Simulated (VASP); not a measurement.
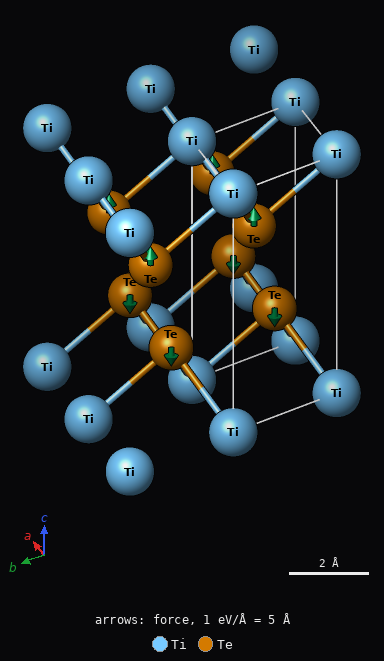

Starting geometry of crystalline TiTe2 (set up in P-3m1) with the computed forces as green arrows. The picture is a ball-and-stick view of the cell of the calculation, repeated 2 × 2 × 1 with one cell outlined, seen from a free direction.

The run lets cell and atoms move.

Theory: VASP, Kohn-Sham DFT of a periodic cell, PBE, VASP PAW PBE potentials, minimal.

Input
```
SYSTEM = TiTe2
  ALGO = Normal
  EDIFF = 1E-6
  EDIFFG = -0.01
  ENCUT = 300
  GGA = PE
  IBRION = 2
  ISIF = 3
  ISMEAR = 1
  LASPH = .TRUE.
  LCHARG = .FALSE.
  LREAL = .FALSE.
  LWAVE = .FALSE.
  NELM = 80
  NSW = 90
  PREC = Accurate
  SIGMA = 0.1
```

Run as
```bash
cat potpaw_PBE.64/Ti/POTCAR potpaw_PBE.64/Te/POTCAR > POTCAR
mpirun -np 1 vasp_std > vasp.out
```

**Is this structure relaxed? If not, where do the atoms go?**

It isn't relaxed: the largest force vector, on Te atoms, is 0.10 eV/Å. The atoms end up moving mostly along the starting forces (cosine between the two patterns 1.00). The largest moves relative to the cell, 0.037 Å, are those of Te atoms. Ti stays in place. Cell: a = b 3.777 → 3.789 Å (+0.3 %), c 6.498 → 6.601 Å (+1.6 %). Volume +2.2 %. The space group stays P-3m1 (No. 164). The energy falls by 4.8 meV per cell of the calculation in 7 geometry steps. Largest force component: 0.1 eV/Å at the start, 0.0011 eV/Å at the end. Pressure: 0.23 GPa at the start and 0.03 GPa at the end. It ran on 1 thread of Intel(R) Xeon(R) Platinum 8175M CPU @ 2.50GHz (Skylake/Cascade Lake), on a shared host.

Limits of the set-up: without a dispersion correction the spacing of layers or molecules that only dispersion holds together is unreliable.

The PBE cell relaxation behind this (3 atoms in its input) took 59 s of wall time on one MPI rank of Intel Xeon Platinum 8175M (Skylake/Cascade Lake). The machine was shared with other jobs.
